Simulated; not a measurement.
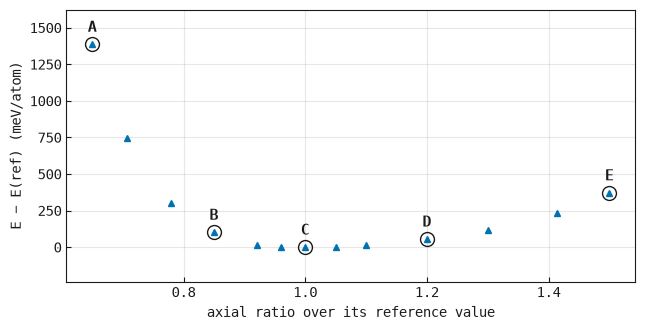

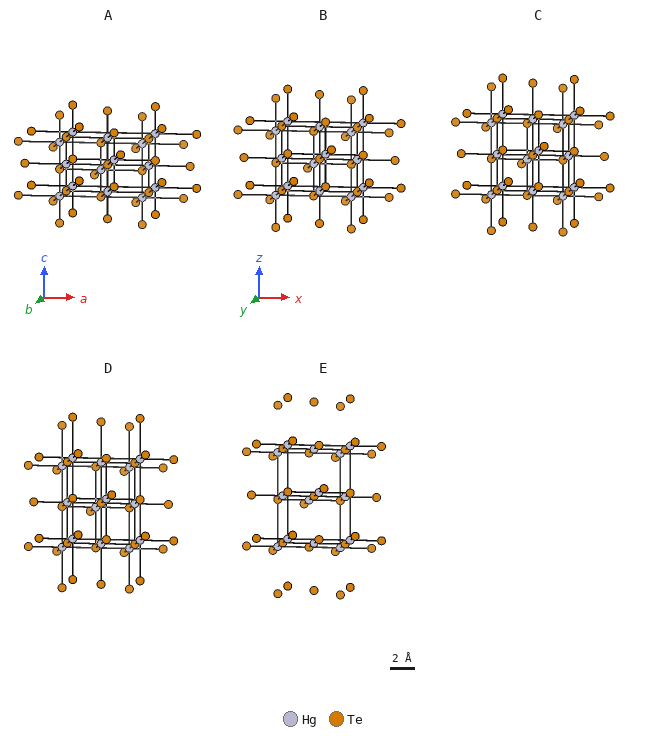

A crystal of HgTe (Fm-3m): the ratio of the cell's length along z to its lengths across, counted as 1 for the reference, is changed at fixed volume (a tetragonal or Bain path), with the atoms kept at their fractional coordinates. x, y and z are the Cartesian axes of the input. The lettered frames are marked on the plot. The picture is a ball-and-stick view of the conventional cell (4 times the calculation's cell), seen along the b axis, with a slight tilt. Lengths and directions refer to the drawn axes.

Theory: DFT PBE, scalar-relativistic, plane waves, PAW. Set-up: plane-wave cutoff 420 eV; k-point mesh 8 × 8 × 8; occupations gaussian; smearing width 0.15 eV; no spin polarisation. Energies (free energies at the smearing named) are counted from the cell as listed in its source, which wasn't relaxed.

### Read off the main features of the energy profile.

Of the computed points the lowest is at the relative ratio 1.00, 0 meV/atom. At the ends of the scan the energy is 1387 meV/atom (0.65) and 371 meV/atom (1.50). The distortion takes the space group from Fm-3m to I4/mmm. At the relative ratio 1.50 the cell of the drawing goes a 6.154 → 5.376 Å, b 6.154 → 5.376 Å, c 6.154 → 8.064 Å.

Cost: 13 of the runs behind this (PBE single point; inputs of 2 atoms) took 1.7 to 3.5 s of wall time each (median 3.1 s), on one thread of Arm Neoverse V2. Launch command: `dft run input.yaml --threads 1 --pin off --max-ram 2560MiB --backend cpu --events-out ev --progress --plain --runs-dir out`. The hosts were shared, so the times are rough. The program was a development build.
